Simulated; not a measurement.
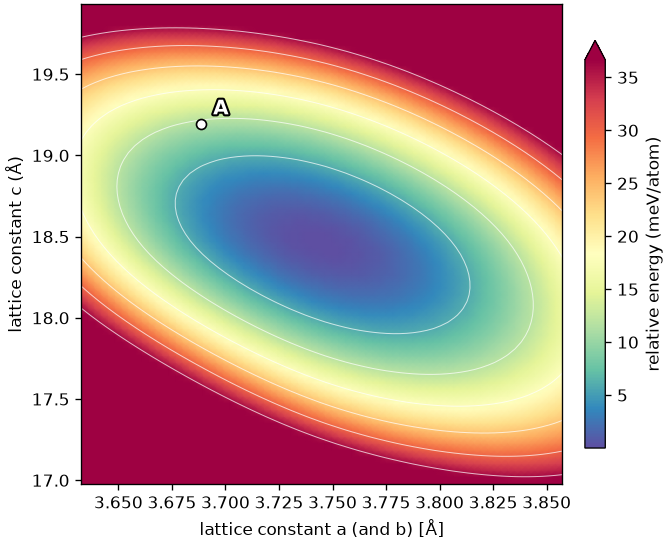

BaSrO2 (R-3m, No. 166; 4 atoms in the cell). 
- The energy is mapped over the lattice constants a and c of the conventional cell.
- First axis: lattice constant a (and b). Second axis: lattice constant c.
- Nothing is relaxed (fractional coordinates fixed).
- The grid has 5 × 5 points.
- All energies are given in meV/atom relative to the lowest grid point.
- Level of theory: DFT PBEsol, scalar-relativistic, plane waves, PAW. Settings: cutoff 520 eV, k-mesh 9×9×9, gaussian smearing 0.05 eV, no spin polarisation.

Drawn: a smooth colour map with a few white contour lines, one colour for all values above the top of the scale, the point A. Between grid points the surface is interpolated.

Which way does the force act at A, and how strong is it?

Answer. A, at lattice constant a (and b) = 3.689 Å, lattice constant c = 19.19 Å, is not a stationary point. The computed force is 50 meV/atom for each Å towards larger values of lattice constant a (and b) and 28 meV/atom for each Å towards smaller values of lattice constant c.

Run time: the run behind this (4 atoms in its input) took 5 min (wall time) on one thread of Arm Neoverse V1. The command was `dft run input.yaml --threads 1 --pin off --max-ram 2048MiB --backend cpu --events-out ev --progress --plain --runs-dir out`. The host was shared, so the time is rough. The program was a development build.
